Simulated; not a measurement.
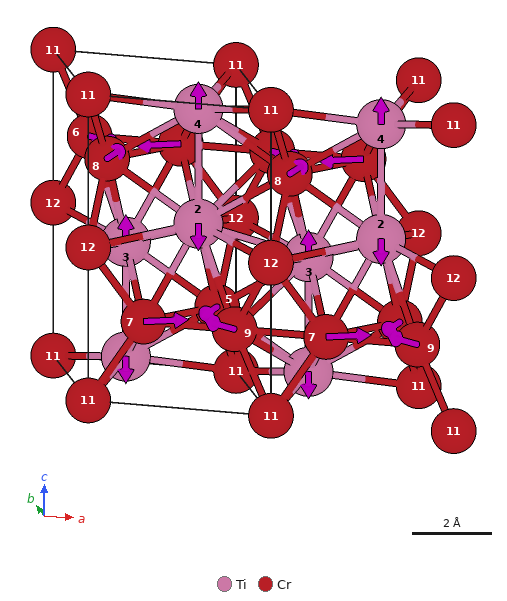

A relaxation of crystalline TiCr₂ (built on the database_194 type) (coarse preliminary run). The starting structure is drawn; purple arrows show the displacements (the part carried along by the change of the cell is left out), magnified 50 times.

A ball-and-stick model of the cell of the calculation, repeated 2 × 1 × 1 with one cell outlined, seen slightly off an axis.

Case: structure reported for this formula (P6_3/mmc, No. 194).

Method: DFT PBE, scalar-relativistic, plane waves, PAW. Set-up: plane-wave cutoff 420 eV; k-point mesh 6 × 6 × 2; occupations gaussian; smearing width 0.1 eV; no spin polarisation; cell and atoms relaxed; force threshold 0.04 eV/Å; at most 70 steps.

Atoms of which element are displaced furthest, and by how much?

Answer. Chromium: up to 0.024 Å, against 0.015 Å for titanium.

What happened in the run?

Answer. The largest moves relative to the cell, 0.024 Å, are those of Cr atoms. Largest moves by element: Cr 0.024 Å, Ti 0.015 Å. Cell: a = b 4.932 → 4.873 Å (−1.2 %), c 8.005 → 7.856 Å (−1.9 %). Volume −4.2 %. Some distances before and after: Cr–Ti 2.877 → 2.804 Å, Cr–Cr 2.461 → 2.390 Å, Ti–Ti 3.018 → 2.970 Å, Cr–Ti 2.887 → 2.855 Å. The space group stays P6_3/mmc (No. 194). After 4 accepted moves (5 points after the start) the energy has fallen by 18.8 meV per atom. Largest force component: 0.56 eV/Å at the start, 0.0013 eV/Å at the end. Pressure: −7.56 GPa at the start and 0.01 GPa at the end. The SCF was repeated once at an unchanged geometry on a basis and grid sized afresh for the cell, which shifted the energy by 0.2 meV per atom at most.

Limits of the set-up: the k-point mesh is coarse for a cell with partly filled bands.

Timing: the PBE cell relaxation behind this (12 atoms in its input) needed 28 s of wall time on one thread of AMD EPYC 9B45 (Zen 5), with a peak memory of 0.61 GiB. Command: `dft run input.yaml --threads 1 --pin off --max-ram 2560MiB --backend cpu --events-out ev --progress --plain --runs-dir out`. The host was shared with other jobs. The program was a development build.
